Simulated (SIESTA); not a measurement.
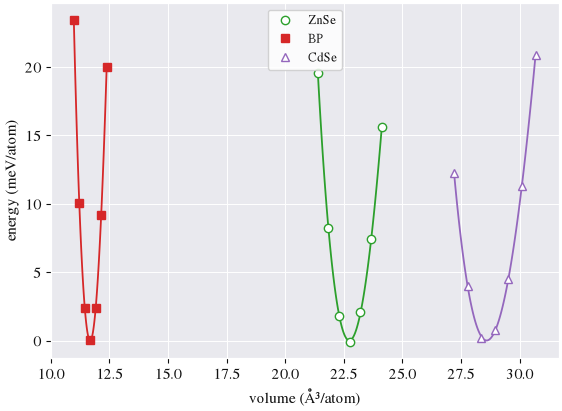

Plotted: energy against volume, with one curve for each compound, for BP, CdSe and ZnSe (all in space group F-43m (No. 216)).

Computed with SIESTA 5.4.2: DFT in numerical atomic orbitals with pseudopotentials, no spin polarisation; energies at scaled volumes of the given cell, shape and fractions fixed, counted from the fit's minimum, third-order Birch-Murnaghan fit. Level: PBE with D3(BJ).

| setting | value |
| --- | --- |
| occupations | Fermi–Dirac |
| smearing width | 0.05 eV |
| potentials | PseudoDojo 0.4 standard, converted to PSML, two zetas on semicore shells |

Settings that differ: ZnSe: k mesh 8×8×8; BP: k mesh 10×10×10; CdSe: k mesh 8×8×8.

> Order the curves by fitted equilibrium volume, smallest first.

BP 11.678, ZnSe 22.735, CdSe 28.594 Å³/atom.

> Order the curves by fitted bulk modulus, smallest first.

CdSe 51.7, ZnSe 68.3, BP 164.6 GPa.

Keep in mind: mulliken charges of long orbitals; short basis over semicore shells (ZnSe); valence orbitals made in semicore potential (ZnSe).

Timing: 3 timed runs behind this (PBE+D3(BJ) equation of state; inputs of 2 atoms) needed 2.8 to 2.9 min of wall time each, on one thread of AMD EPYC 9R45 (Zen 5) or Intel Xeon 6975P-C (Granite Rapids). The hosts were shared, so the times are rough.
